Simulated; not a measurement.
## ZrS2: geometry relaxation (part 2 of 2)

ZrS2 (slab, 6 atoms in the cell); DFT PBE+D3(BJ), scalar-relativistic, plane waves, PAW, no spin polarisation; cutoff 420 eV, 12×12×1 k-mesh, Gaussian smearing of 0.02 eV. The structure derives from an entry of the Crystallography Open Database. The input holds or restrains some coordinates. It belongs to a series of runs on one base structure; here: bilayer, upper layer shifted by (0.333, 0.667).

Geometry of the input (Å; fractional positions):
```
3.6482  0.0000  0.0000
-1.8241  3.1594  0.0000
0.0000  0.0000  44.2705
S  0.6667  0.3333  0.3968
Zr 0.0000  0.0000  0.4298
S  0.3333  0.6667  0.4627
S  0.0000  0.0000  0.5373
Zr 0.3333  0.6667  0.5702
S  0.6667  0.3333  0.6032
```

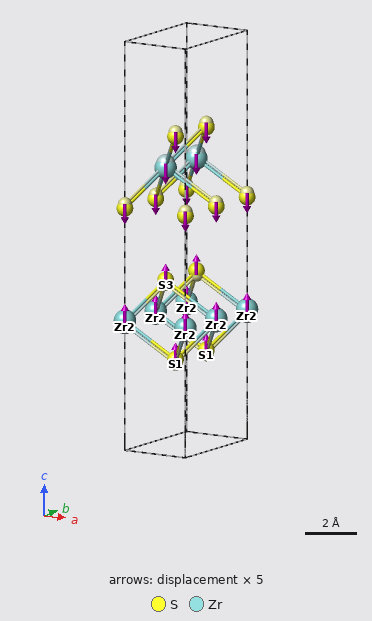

*Start (faint) and end (solid) with the displacements as pink arrows, magnified 5 times (ball-and-stick view of the 1 × 2 repeat of the cell, with the vacuum cut short, seen slightly off an axis).*

The largest moves, 0.17 Å, are those of S1, Zr2, Zr5 and S6. Largest moves by element: S 0.17 Å, Zr 0.17 Å. The cell doesn't change. After 5 geometry steps the energy has fallen by 3.1 meV per atom. Largest force component: 0.046 eV/Å at the start, 0.0028 eV/Å at the end. (Atoms are counted from 1 in the order of the input.)

```
NSCF: frozen V_eff on 25 k-points
SCF converged after 6 iterations
Free energy (F): -11986.995753 eV
Harris-Foulkes:  -11986.995753 eV  (|F-HF|=2.37e-8)
Internal energy: -11986.995753 eV  (E = F + TS)
E sigma→0 (E₀):  -11986.995753 eV
Fermi energy:    -5.916720 eV
--- Per-component energies (eV) ---
  E_band       = -971.011251
  E_kinetic    = 1094.007284
  E_local      = -136750.326833  (includes V_loc(G=0)·N_el)
  E_nonlocal   = 269.234767
  E_hartree    = 67664.317262
  E_xc         = -713.929706
  E_vxc        = -734.153230  (∫ρ·V_xc dr)
  E_paw        = -8307.688465  (= ΣΔE_a)
  E_vpaw       = -178.425617  (= ΣTr[D̂ρ^β])
  E_aug_tail   = 0.000054  (compensation charges beyond the density's cutoff)
  E_ewald      = 64759.158881
  E_disp       = -1.768998  (pairwise vdW)
  E_smearing   = -0.000000  (= −TS)
  E_closure    = -0.000000  (closes the sum)
  Σ components = -11986.995753   (vs F -11986.995753, Δ=0.00e0)
--- Forces (eV/Å), atoms counted from 1 ---
  atom   1  S      0.00000000    -0.00000000    -0.00005803
  atom   2  Zr     0.00000000     0.00000000     0.00218391
  atom   3  S      0.00000000     0.00000000    -0.00282371
  atom   4  S     -0.00000000    -0.00000000     0.00282283
  atom   5  Zr    -0.00000000    -0.00000000    -0.00217204
  atom   6  S      0.00000000     0.00000000     0.00005541
  max |Σ_I F_I| component: 8.37e-6 eV/Å
--- 2D stress c σ (N/m, compression-positive) ---
       -0.150293      -0.000000       0.000000
       -0.000000      -0.150293       0.000000
        0.000000       0.000000       0.000000
  P = ½ c Tr σ = -0.1503 N/m
--- Band table (eV; the first three rows and the last of 19) ---
  k-point 0: bands = ["-55.2533", "-55.2533", "-33.3239", "-33.3235", "-33.1646", "-33.1646", "-33.1646", "-33.1646", "-18.9542", "-18.8094", "-17.8112", "-17.6120", "-10.5193", "-9.9308", "-9.0575", "-9.0575", "-9.0289", "-9.0289", "-7.6795", "-6.7712", "-6.4661", "-6.4661", "-6.3865", "-6.3865", "-4.7365", "-4.7365", "-4.7225", "-4.7225", "-3.8395", "-3.7608"]
  k-point 1: bands = ["-55.2520", "-55.2519", "-33.3198", "-33.3194", "-33.1837", "-33.1836", "-33.1687", "-33.1687", "-18.8816", "-18.7375", "-17.8169", "-17.6267", "-10.4320", "-9.8579", "-9.2306", "-9.1536", "-9.0167", "-8.9838", "-7.4424", "-6.9702", "-6.8549", "-6.6739", "-6.6491", "-6.5878", "-4.6809", "-4.6395", "-4.4966", "-4.4621", "-3.7560", "-3.6347"]
  k-point 2: bands = ["-55.2482", "-55.2482", "-33.3086", "-33.3083", "-33.2351", "-33.2351", "-33.1797", "-33.1797", "-18.6795", "-18.5385", "-17.8302", "-17.6652", "-10.2048", "-9.7054", "-9.5199", "-9.2881", "-8.9181", "-8.8736", "-7.8775", "-7.8113", "-7.0562", "-7.0454", "-6.9515", "-6.5871", "-4.7833", "-4.6673", "-4.0163", "-3.9675", "-3.5287", "-3.3452"]
  k-point 18: bands = ["-55.2303", "-55.2303", "-33.3546", "-33.3546", "-33.3542", "-33.3542", "-33.2541", "-33.2541", "-17.7134", "-17.7134", "-17.6694", "-17.6694", "-9.8453", "-9.6782", "-9.6782", "-9.5793", "-9.5792", "-9.5620", "-8.4556", "-8.4556", "-8.2588", "-8.2413", "-7.8026", "-7.8025", "-3.9786", "-3.9786", "-3.3164", "-3.2305", "-3.2305", "-3.1824"]
--- Relaxed structure (6 steps of the walk, 6 accepted, 0 SCFs on fresh bases) ---
  F+E_penalty+E_count = -11986.99575320 eV   max|allowed force component| = 2.825e-3 eV/Å
  cell:  # Å, volume = 510.2611 Å³
    - [3.648157291476657, -2.88675137782247e-11, 0.0]
    - [-1.8240786457133285, 3.1593968914346497, 0.0]
    - [0.0, 0.0, 44.2705330929]
  atoms:
    - { symbol: S, position: [0.6666666666666665, 0.3333333333333333, 0.40058377406825707] }
    - { symbol: Zr, position: [1.6819828567416228e-18, 1.6819828567569911e-18, 0.43352218334391524] }
    - { symbol: S, position: [0.33333333333333326, 0.6666666666666667, 0.46637336218337744] }
    - { symbol: S, position: [0.0, 0.0, 0.5336266542279773] }
    - { symbol: Zr, position: [0.33333333333333326, 0.6666666666666667, 0.5664777859025814] }
    - { symbol: S, position: [0.6666666666666665, 0.3333333333333333, 0.5994162402738917] }
```

## Trajectory as extended XYZ (Å, eV, eV/Å), 6 frames, from step=1 to step=6
```
6
Lattice="3.6482 0.0000 0.0000 -1.8241 3.1594 0.0000 0.0000 0.0000 44.2705" Properties=species:S:1:pos:R:3:forces:R:3 step=1 energy=-11986.97743
S     1.8241    1.0531   17.5676    0.0000   0.0000   0.0094
Zr    0.0000    0.0000   19.0265    0.0000   0.0000   0.0457
S     0.0000    2.1063   20.4853    0.0000   0.0000   0.0391
S     0.0000    0.0000   23.7853    0.0000   0.0000  -0.0390
Zr    0.0000    2.1063   25.2441    0.0000   0.0000  -0.0458
S     1.8241    1.0531   26.7029    0.0000   0.0000  -0.0093
6
Lattice="3.6482 0.0000 0.0000 -1.8241 3.1594 0.0000 0.0000 0.0000 44.2705" Properties=species:S:1:pos:R:3:forces:R:3 step=2 energy=-11986.99404
S     1.8241    1.0531   17.7550    0.0000   0.0000   0.0569
Zr    0.0000    0.0000   19.2180    0.0000   0.0000   0.0055
S     0.0000    2.1063   20.6782    0.0000   0.0000  -0.0963
S     0.0000    0.0000   23.5923    0.0000   0.0000   0.0963
Zr    0.0000    2.1063   25.0525    0.0000   0.0000  -0.0054
S     1.8241    1.0531   26.5155    0.0000   0.0000  -0.0570
6
Lattice="3.6482 0.0000 0.0000 -1.8241 3.1594 0.0000 0.0000 0.0000 44.2705" Properties=species:S:1:pos:R:3:forces:R:3 step=3 energy=-11986.99404
S     1.8241    1.0531   17.7610    0.0000   0.0000  -0.0968
Zr    0.0000    0.0000   19.2106    0.0000   0.0000   0.0029
S     0.0000    2.1063   20.6566    0.0000   0.0000   0.0826
S     0.0000    0.0000   23.6139    0.0000   0.0000  -0.0826
Zr    0.0000    2.1063   25.0599    0.0000   0.0000  -0.0028
S     1.8241    1.0531   26.5096    0.0000   0.0000   0.0967
6
Lattice="3.6482 0.0000 0.0000 -1.8241 3.1594 0.0000 0.0000 0.0000 44.2705" Properties=species:S:1:pos:R:3:forces:R:3 step=4 energy=-11986.99564
S     1.8241    1.0531   17.7221    0.0000   0.0000   0.0049
Zr    0.0000    0.0000   19.1807    0.0000   0.0000   0.0073
S     0.0000    2.1063   20.6359    0.0000   0.0000  -0.0026
S     0.0000    0.0000   23.6346    0.0000   0.0000   0.0026
Zr    0.0000    2.1063   25.0898    0.0000   0.0000  -0.0073
S     1.8241    1.0531   26.5484    0.0000   0.0000  -0.0050
6
Lattice="3.6482 0.0000 0.0000 -1.8241 3.1594 0.0000 0.0000 0.0000 44.2705" Properties=species:S:1:pos:R:3:forces:R:3 step=5 energy=-11986.99564
S     1.8241    1.0531   17.7221    0.0000   0.0000   0.0048
Zr    0.0000    0.0000   19.1807    0.0000   0.0000   0.0076
S     0.0000    2.1063   20.6359    0.0000   0.0000  -0.0028
S     0.0000    0.0000   23.6346    0.0000   0.0000   0.0028
Zr    0.0000    2.1063   25.0898    0.0000   0.0000  -0.0076
S     1.8241    1.0531   26.5484    0.0000   0.0000  -0.0048
6
Lattice="3.6482 0.0000 0.0000 -1.8241 3.1594 0.0000 0.0000 0.0000 44.2705" Properties=species:S:1:pos:R:3:forces:R:3 step=6 energy=-11986.99575
S     1.8241    1.0531   17.7341    0.0000   0.0000  -0.0001
Zr    0.0000    0.0000   19.1923    0.0000   0.0000   0.0022
S     0.0000    2.1063   20.6466    0.0000   0.0000  -0.0028
S     0.0000    0.0000   23.6239    0.0000   0.0000   0.0028
Zr    0.0000    2.1063   25.0783    0.0000   0.0000  -0.0022
S     1.8241    1.0531   26.5365    0.0000   0.0000   0.0001
```

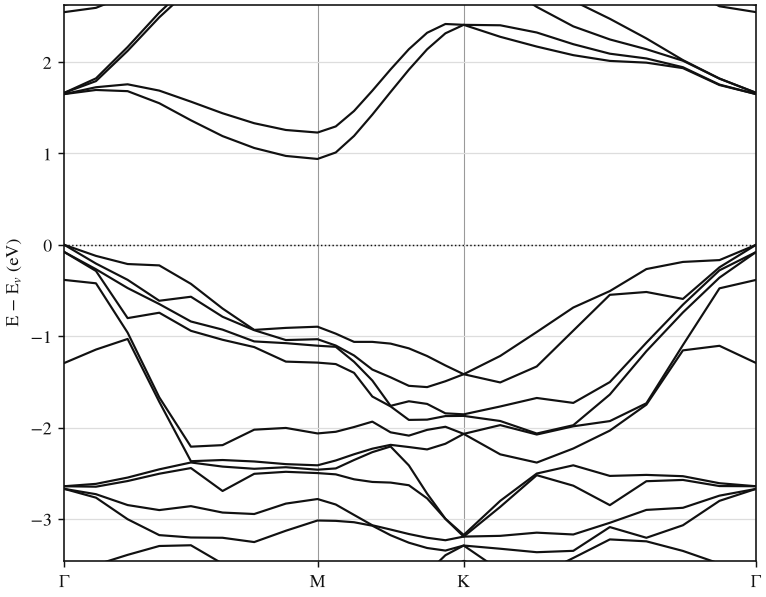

*Band structure along Γ–M–K–Γ, with energies from the valence-band top.*

There is a gap of 0.94 eV on this path, indirect, from Γ to M.

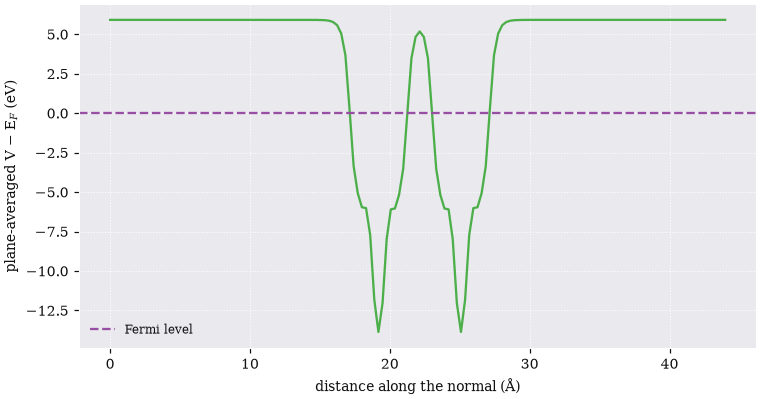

*Plane average of the electrostatic potential energy of an electron across the cell, from the Fermi level.*

The vacuum level lies 5.92 eV above the Fermi level.

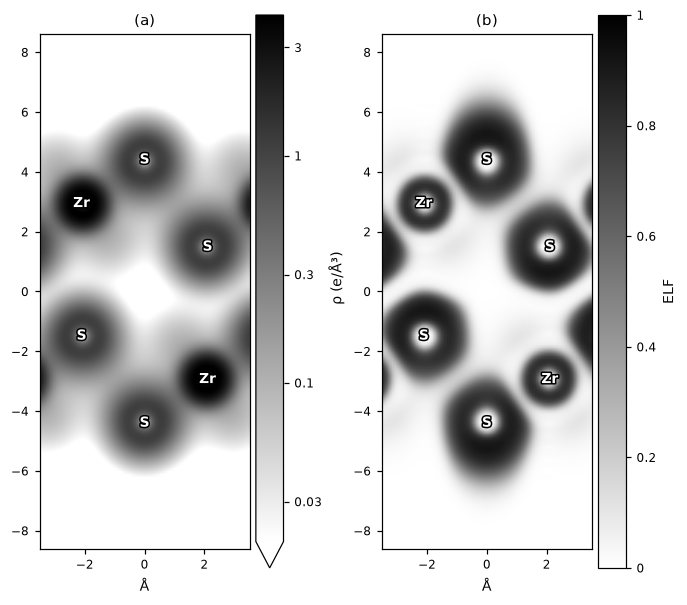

*(a) valence charge density (pseudo); (b) ELF on the (110) plane of the calculation cell, a cut from vacuum to vacuum.*

The section cuts through S and Zr sites. Zr–S (2.56 Å): ρ at the midpoint is about 0.44 e/Å³; the ELF is about 0.40 at the midpoint. The density dies away to nearly zero in the vacuum. The strong features right at Zr lie inside the PAW spheres (semicore, d or f shells) and say nothing about bonding. The plotted fields are those of the smooth pseudo-waves, so they aren't physical inside the PAW spheres.

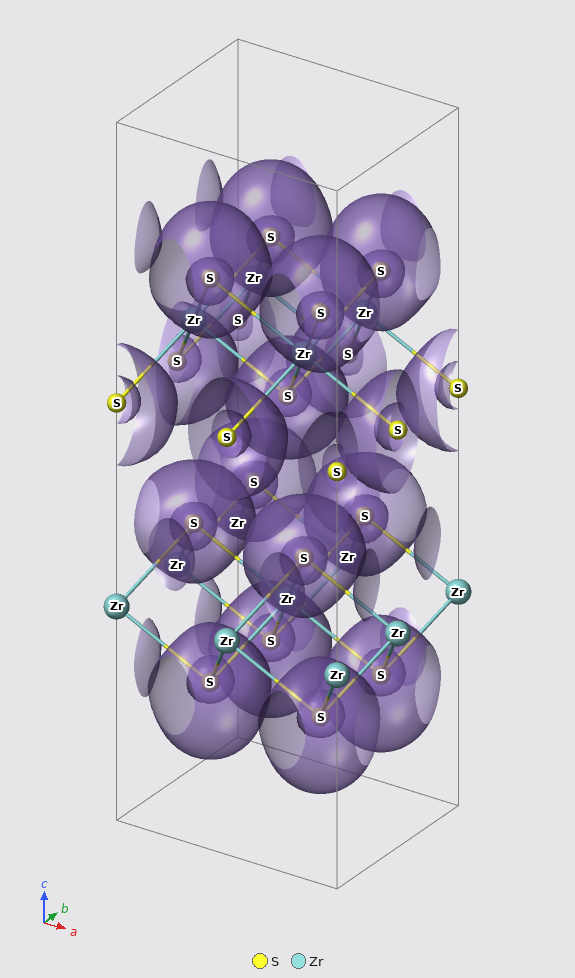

*Isosurface of the electron localisation function at 0.65 (purple), seen slightly off an axis. Only the valence region is drawn (cores and ρ < 0.01 e/Å³ removed). Sticks mark near contacts.*

Along the contacts the grid gives the following. Zr–S (2.56 Å): the ELF is about 0.40 at the midpoint.

## Results in brief

- outcome: converged under the restraints of the input
- electrons treated: 48
- free energy: −11986.9958 eV
- vacuum level above the Fermi level, top face: 5.92 eV
- vacuum level above the Fermi level, bottom face: 5.92 eV
- Fermi energy: −5.917 eV
- gap on the k-point mesh: 0.94 eV
- gap on the band path: 0.94 eV
- final volume: 510.26 Å³
- vacuum level above the Fermi level (upper face): 5.92 eV
- largest force (length of the vector) at the end, held atoms and coordinates included: 0.003 eV/Å
- hardware: 2 threads of Intel Xeon @ 2.50GHz (Skylake/Cascade Lake), 32 GiB of memory available, shared host
- wall time: 97 s (CPU time 3.2 min)
- peak memory: 0.83 GiB

## Remarks

Notes on the run: the SCF threshold is looser than advised for the printed stress.
